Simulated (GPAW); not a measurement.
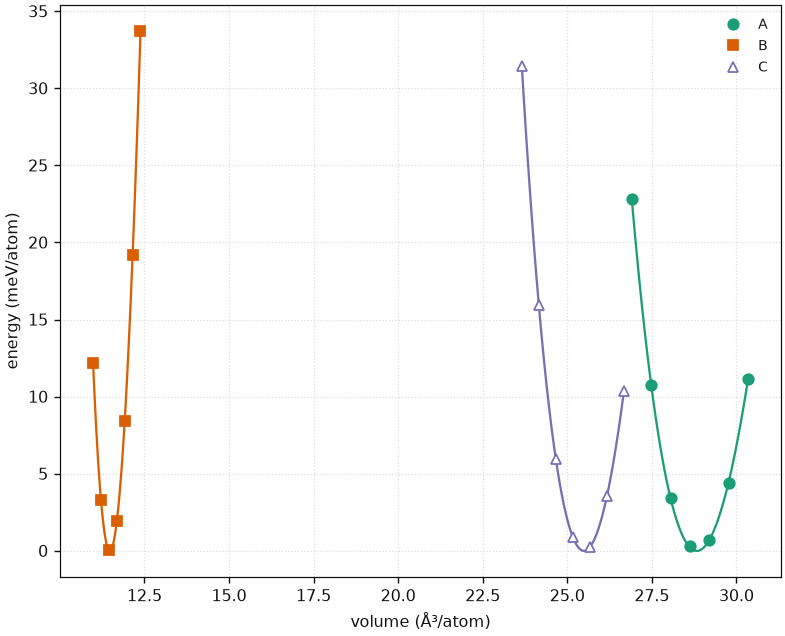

The picture above shows the energy against volume, with one curve for each compound, for BP, GaSb and InP (all in space group F-43m (No. 216)). The labels are replaced by letters.

How it was computed, with GPAW 26.7.0: PAW DFT in plane waves, on a grid or in atomic orbitals, no spin polarisation; energies at scaled volumes of the given cell, shape and fractions fixed, counted from the fit's minimum, third-order Birch-Murnaghan fit. Level: PBE with D3(BJ).

| setting | value |
| --- | --- |
| occupations | Fermi–Dirac |
| smearing width | 0.05 eV |
| potentials | GPAW PAW data sets (gpaw data 1.2.1) |

### Which letter stands for which compound?

A: GaSb; B: BP; C: InP.

Run times: 3 timed runs behind this (PBE+D3(BJ) equation of state; inputs of 2 atoms) needed 49 to 91 s of wall time each, on one thread of various Arm Neoverse and Intel Xeon processors. The hosts were shared with other jobs.
